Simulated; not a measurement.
The calculation's input:

```
crystal:
  lattice:
    - [5.9136804077, 0.0, 0.0]
    - [-2.9568402038, 5.1213974629, 0.0]
    - [0.0, 0.0, 22.8284998336]
  atoms:
    - { symbol: Ta, position: [0.3333333333, 0.1666666667, 0.3504391466] }
    - { symbol: Ta, position: [0.3333333333, 0.6666666667, 0.3504391466] }
    - { symbol: Ta, position: [0.8333333333, 0.1666666667, 0.3504391466] }
    - { symbol: Ta, position: [0.8333333333, 0.6666666667, 0.3504391466] }
    - { symbol: Ta, position: [0.831449494, 0.4169787293, 0.4534891446] }
    - { symbol: Ta, position: [0.8308035426, 0.9159986002, 0.4553487215] }
    - { symbol: Ta, position: [0.3307993015, 0.4152430657, 0.4561899219] }
    - { symbol: Ta, position: [0.3310025338, 0.9151327656, 0.4540707287] }
    - { symbol: Ta, position: [0.0716458701, 0.4239984696, 0.5601323024] }
    - { symbol: Ta, position: [0.0822428648, -0.0928145421, 0.5605155052] }
    - { symbol: Ta, position: [0.5912924949, 0.4157170448, 0.5600198689] }
    - { symbol: Ta, position: [0.5783150039, -0.0810822974, 0.5572572357] }
    - { symbol: Br, position: [0.2363695414, 0.2468847708, 0.6506760323] }
    - { symbol: H, position: [-0.2624444802, -0.2544247447, 0.60578772] }
basis:
  ecutwfc: 420
kpoints:
  mp_grid: { grid: [4, 4, 1] }
hamiltonian:
  xc: pbe
  dispersion: d3bj
scf:
  occupations: { method: gaussian, width: 0.1 }
output:
  forces: true
  eigenvalues: true
  write_density: true
  volumetric_format: npy
efield:
  axis: 3
  dipole_correction: true
  ramp_width: 0.04
```

Command:

```sh
dft run input.yaml --threads 4 --pin off --max-ram 10240MiB --backend cpu --events-out ev --progress --plain --runs-dir out
```

The calculation used an electronic-structure code, DFT PBE+D3(BJ), scalar-relativistic, plane waves, PAW.

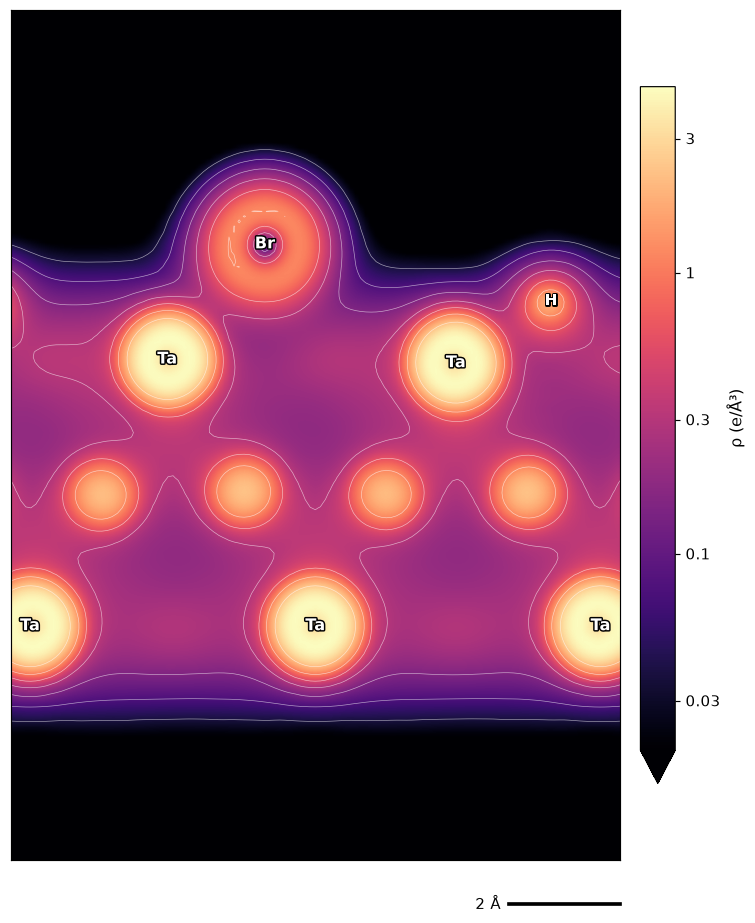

Ta$_{12}$HBr (slab). Valence charge density (pseudo) on the (110) plane of the calculation cell, a cut from vacuum to vacuum.

> Read the bonding off the picture.

The plane passes through Ta, Br and H nuclei. Atoms just off the plane (Ta, 0.7 Å away) can leave unmarked features too. Ta–Br (2.71 Å): ρ is about 0.35 e/Å³ halfway. Ta–H (2.03 Å): the density is about 0.58 e/Å³ at the midpoint. The density dies away to nearly zero in the vacuum.

Cost: the PBE+D3(BJ) single point behind this (14 atoms in its input) took 9.8 s (wall time) on 4 threads of Intel Xeon Platinum 8488C (Sapphire Rapids), with a peak memory of 1.7 GiB. The host was shared, and the program was a development build.
